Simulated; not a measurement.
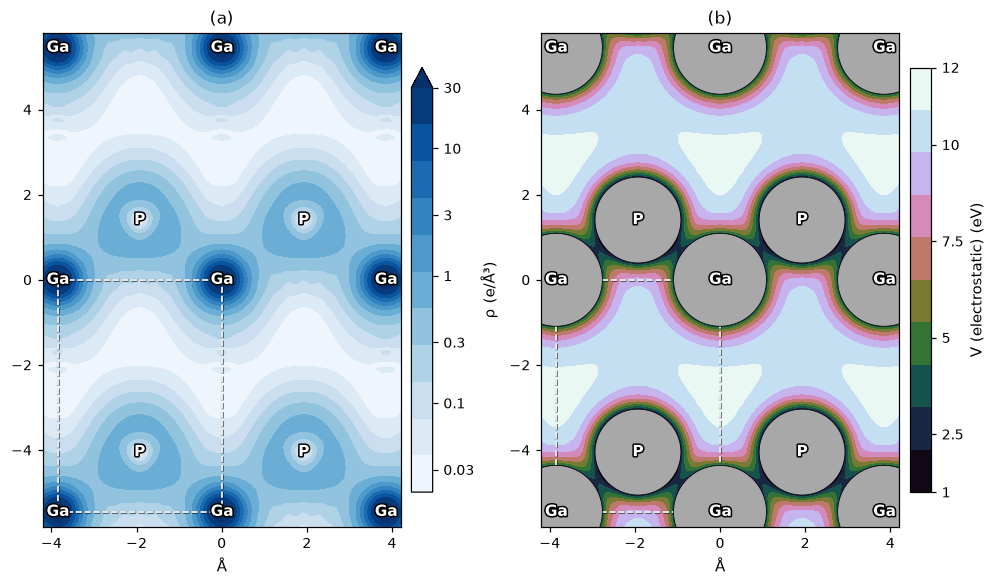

*GaP. (a) valence charge density (pseudo); (b) electrostatic potential (local pseudopotential plus Hartree) felt by an electron on the (100) plane of the calculation cell. Grey discs cover the atomic cores in the potential map.*

Space group R3m; not relaxed (largest force 0.8 eV/Å); computed pressure about −3 GPa in this cell.

These are results of DFT LDA, scalar-relativistic, plane waves, PAW, not measurements.

The density is the valence pseudo-density of a PAW calculation; it isn't the true density close to the nuclei.

```cif
data_structure
_symmetry_space_group_name_H-M 'P 1'
_symmetry_Int_Tables_number 1
_cell_length_a 3.8541
_cell_length_b 3.8541
_cell_length_c 5.4505
_cell_angle_alpha 90.000
_cell_angle_beta 90.000
_cell_angle_gamma 90.000
_cell_volume 80.96
loop_
_atom_site_label
_atom_site_type_symbol
_atom_site_fract_x
_atom_site_fract_y
_atom_site_fract_z
_atom_site_occupancy
Ga1 Ga 0.50471 0.50000 0.49765 1
Ga2 Ga 0.00471 0.00000 0.99765 1
P1 P 0.98941 0.50000 0.25530 1
P2 P 0.48941 0.00000 0.75530 1
```

Read the bonding off the picture.

Atoms in the plane: Ga and P.
Ga–P (2.39 Å): ρ at the midpoint is about 0.52 e/Å³.
Between the atoms the lowest density in this plane is 0.01 e/Å³.
Outside the cores the potential energy rises away from the atoms and is highest about 2.3 Å from the nearest atoms; its zero is arbitrary.

Time and hardware: the LDA single point behind this (4 atoms in its input) took 6.6 s of wall time on 2 threads of Intel Xeon 6975P-C (Granite Rapids), with a peak memory of 0.49 GiB. The command was `dft run input.yaml --threads 2 --pin off --max-ram 5120MiB --backend cpu --events-out ev --progress --plain --runs-dir out`. The host was shared, and the program was a development build.
